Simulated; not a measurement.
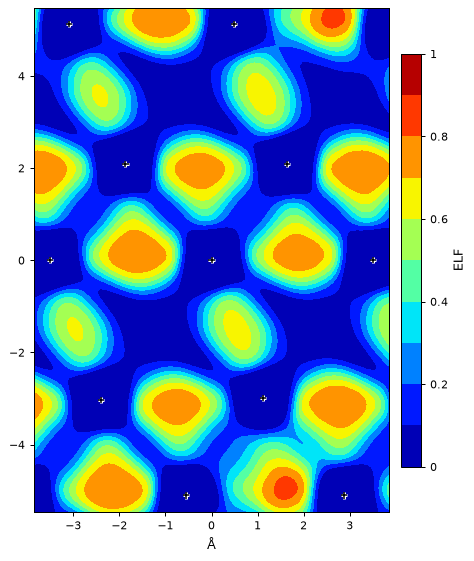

The ELF on a plane through atoms (crosses mark nuclei in the plane).

Computed with DFT PBEsol, scalar-relativistic, plane waves, PAW.

Candidates:
A. SnAs, a = 5.64 Å, b = 5.64 Å, c = 5.64 Å, α = 90.00°, β = 90.00°, γ = 90.00°. Space group Fm-3m; computed pressure about 3 GPa in this cell; computed without spin polarisation.
B. HfPRu, a = 6.57 Å, b = 6.57 Å, c = 3.88 Å, α = 90.00°, β = 90.00°, γ = 120.00°. Space group P-62m; a structure from a database of computed crystals, not necessarily the ambient phase; changed on purpose from its base cell (volume × 1.10, shape and atoms relaxed); computed pressure about −18 GPa in this cell; computed without spin polarisation.
C. Al$_{16}$O$_{23}$ (cell with a defect), a = 7.01 Å, b = 7.01 Å, c = 7.01 Å, α = 85.77°, β = 85.77°, γ = 85.77°. 

### Which system is this?

Candidate C: Al$_{16}$O$_{23}$ on the (011̄) plane of the calculation cell, which holds Al.

Time and hardware: 3 timed runs behind this (inputs of 2 to 39 atoms) took 17 s to 1.8 min of wall time each, on 1 to 4 threads of Arm Neoverse V1 or Arm Neoverse V2. The hosts were shared, so the times are rough. The program was a development build.
